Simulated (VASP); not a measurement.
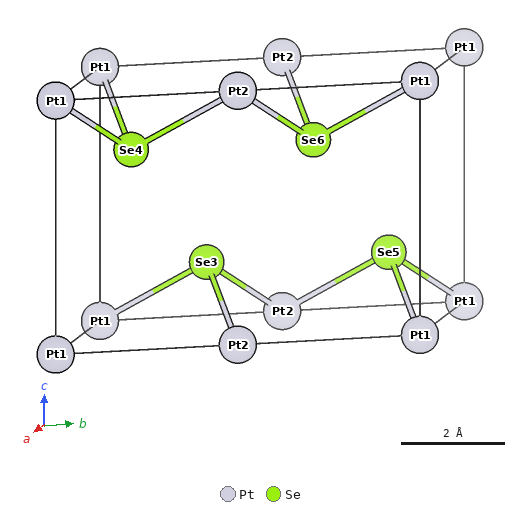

Figure 1. The structure as given in the input (ball-and-stick view of the cell of the calculation, seen slightly off an axis; atoms are numbered from 1 in the order of the input).

**PtSe₂: one change and its effect**

System: PtSe₂ (6 atoms in the cell).
Method of the first run: Kohn-Sham DFT of a periodic cell, PBEsol, VASP PAW PBE potentials, recommended, spin-polarised (VASP 6.6.1).

The structure derives from an entry of the Crystallography Open Database. 

INCAR, the first run:
```
  ALGO = Normal
  EDIFF = 1E-6
  ENCUT = 450
  GGA = PS
  ISIF = 2
  ISMEAR = 0
  ISPIN = 2
  LASPH = True
  LCHARG = False
  LMAXMIX = 4
  LORBIT = 11
  LREAL = False
  LWAVE = False
  MAGMOM = 4 4 0 0 0 0
  NBANDS = 35
  NELM = 150
  PREC = Accurate
  SIGMA = 0.05
```

KPOINTS, the first run:
```
k-points
0
Gamma
  7 4 5
```

POSCAR, the first run:
```
PtSe2
1.0
    3.7240002900      0.0000000000      0.0000000000
   -3.7240003000      6.4501577200      0.0000000000
    0.0000000000      0.0000000000      5.0619995800
Pt Se
2 4
Direct
    0.0000000000      0.0000000000      0.0000000000
    0.0000000000      0.5000000000      0.0000000000
    0.3333333333      0.3333333334      0.2500000000
    0.6666666667      0.1666666666      0.7500000000
    0.3333333333      0.8333333333      0.2500000000
    0.6666666667      0.6666666666      0.7500000000
```

Command:
```bash
cat potpaw_PBE.64/Pt/POTCAR potpaw_PBE.64/Se/POTCAR > POTCAR
mpirun -np 1 vasp_std > vasp.out
```

Hardware: 1 thread of Intel Xeon @ 2.50GHz (Skylake/Cascade Lake), 128 GiB of memory available, shared host.

OSZICAR and lines of OUTCAR (the first run):
```
N       E                     dE             d eps       ncg     rms          rms(c)
DAV:   1     0.218536586260E+03    0.21854E+03   -0.18185E+04  9980   0.997E+02
DAV:   2    -0.172590403334E+02   -0.23580E+03   -0.22312E+03 11767   0.214E+02
DAV:   3    -0.300753832472E+02   -0.12816E+02   -0.12591E+02 12200   0.479E+01
DAV:   4    -0.302086915076E+02   -0.13331E+00   -0.13314E+00 11785   0.541E+00
DAV:   5    -0.302104246097E+02   -0.17331E-02   -0.17327E-02 12041   0.614E-01    0.263E+01
DAV:   6    -0.318660233826E+02   -0.16556E+01   -0.94091E+00 10405   0.203E+01    0.123E+01
DAV:   7    -0.318229387079E+02    0.43085E-01   -0.23267E+00 10366   0.108E+01    0.547E+00
DAV:   8    -0.317800480145E+02    0.42891E-01   -0.25160E-01 11319   0.252E+00    0.227E+00
DAV:   9    -0.317720653011E+02    0.79827E-02   -0.21194E-02 11418   0.839E-01    0.802E-01
DAV:  10    -0.317720485735E+02    0.16728E-04   -0.25618E-03 11052   0.301E-01    0.253E-01
DAV:  11    -0.317724155142E+02   -0.36694E-03   -0.64095E-04 11418   0.106E-01    0.933E-02
DAV:  12    -0.317724539933E+02   -0.38479E-04   -0.46302E-05 11714   0.275E-02    0.451E-02
DAV:  13    -0.317724616250E+02   -0.76317E-05   -0.10933E-05 11161   0.143E-02    0.133E-02
DAV:  14    -0.317724629247E+02   -0.12997E-05   -0.22648E-06  9348   0.886E-03    0.441E-03
DAV:  15    -0.317724632630E+02   -0.33831E-06   -0.40024E-07  6778   0.298E-03
   1 F= -.31772463E+02 E0= -.31771206E+02  d E =-.251487E-02  mag=    -0.0002
[... from OUTCAR:]
  free energy    TOTEN  =       -31.77246326 eV
  energy without entropy =      -31.76994839  energy(sigma->0) =      -31.77120583
 E-fermi :   6.4341     XC(G=0): -10.8053     alpha+bet :-11.1849
  free  energy   TOTEN  =       -31.7724632630 eV
  energy  without entropy=      -31.7699483921  energy(sigma->0) =      -31.77120583
```

For the second run the input was changed thus:
```diff
-  MAGMOM = 4 4 0 0 0 0
+  MAGMOM = 4 -4 0 0 0 0
```

Predict how the results change.

The energy is the same within 0.01 meV per atom. The number of SCF iterations is the same.

OSZICAR and lines of OUTCAR (the second run):
```
N       E                     dE             d eps       ncg     rms          rms(c)
DAV:   1     0.218432732450E+03    0.21843E+03   -0.18024E+04  9988   0.994E+02
DAV:   2    -0.174168817573E+02   -0.23585E+03   -0.22302E+03 11732   0.214E+02
DAV:   3    -0.302990723876E+02   -0.12882E+02   -0.12674E+02 12214   0.482E+01
DAV:   4    -0.304331623228E+02   -0.13409E+00   -0.13392E+00 11780   0.543E+00
DAV:   5    -0.304349199946E+02   -0.17577E-02   -0.17572E-02 12114   0.619E-01    0.258E+01
DAV:   6    -0.318274031919E+02   -0.13925E+01   -0.11075E+01 10413   0.225E+01    0.124E+01
DAV:   7    -0.317557647820E+02    0.71638E-01   -0.24610E+00 10414   0.118E+01    0.538E+00
DAV:   8    -0.317812242515E+02   -0.25459E-01   -0.26975E-01 11789   0.268E+00    0.226E+00
DAV:   9    -0.317701489572E+02    0.11075E-01   -0.35518E-02 11839   0.110E+00    0.747E-01
DAV:  10    -0.317708772126E+02   -0.72826E-03   -0.33791E-03 10882   0.396E-01    0.257E-01
DAV:  11    -0.317725149976E+02   -0.16378E-02   -0.19914E-03 11488   0.191E-01    0.105E-01
DAV:  12    -0.317724618572E+02    0.53140E-04   -0.91355E-05 12470   0.567E-02    0.484E-02
DAV:  13    -0.317724600577E+02    0.17995E-05   -0.15797E-05 11530   0.256E-02    0.163E-02
DAV:  14    -0.317724630605E+02   -0.30028E-05   -0.70120E-06 10845   0.151E-02    0.404E-03
DAV:  15    -0.317724632736E+02   -0.21311E-06   -0.35972E-07  8230   0.327E-03
   1 F= -.31772463E+02 E0= -.31771206E+02  d E =-.251474E-02  mag=     0.0000
[... from OUTCAR:]
  free energy    TOTEN  =       -31.77246327 eV
  energy without entropy =      -31.76994854  energy(sigma->0) =      -31.77120590
 E-fermi :   6.4341     XC(G=0): -10.8053     alpha+bet :-11.1849
  free  energy   TOTEN  =       -31.7724632736 eV
  energy  without entropy=      -31.7699485361  energy(sigma->0) =      -31.77120590
```

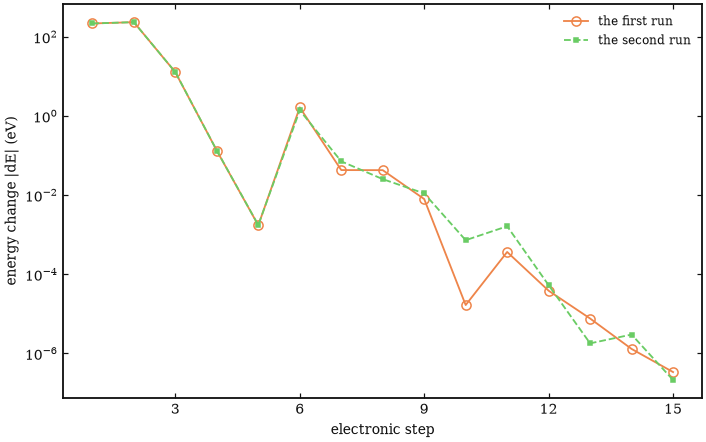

Figure 2. Convergence of the two runs: energy change |dE| against the electronic step. The first run takes 15 steps in all, and the second run takes 15.

The two runs side by side:

| quantity | the first run | the second run |
| --- | --- | --- |
| outcome | converged | converged |
| free energy per atom (eV) | −5.2954 | −5.2954 |
| energy per atom, smearing taken to zero (eV) | −5.2952 | −5.2952 |
| gap on the mesh (eV) | 0.00 | 0.00 |
| net moment of the cell (μB) | 0.00 | 0.00 |
| pressure (GPa) | 2.21 | 2.21 |
| largest force (eV/Å) | 0.370 | 0.370 |
| SCF iterations | 15 | 15 |
| irreducible k-points | 71 | 71 |
| plane waves at Γ | 2654 | 2654 |

For both runs: Spin–orbit coupling is left out, which matters for Pt.

Cost: of two timed runs behind this (PBEsol single point; inputs of 6 atoms), the shorter needed 7.2 min of wall time and the longer 8.1 min, on one MPI rank of Intel Xeon Platinum 8259CL (Skylake/Cascade Lake). The machines were shared, so the times are rough.
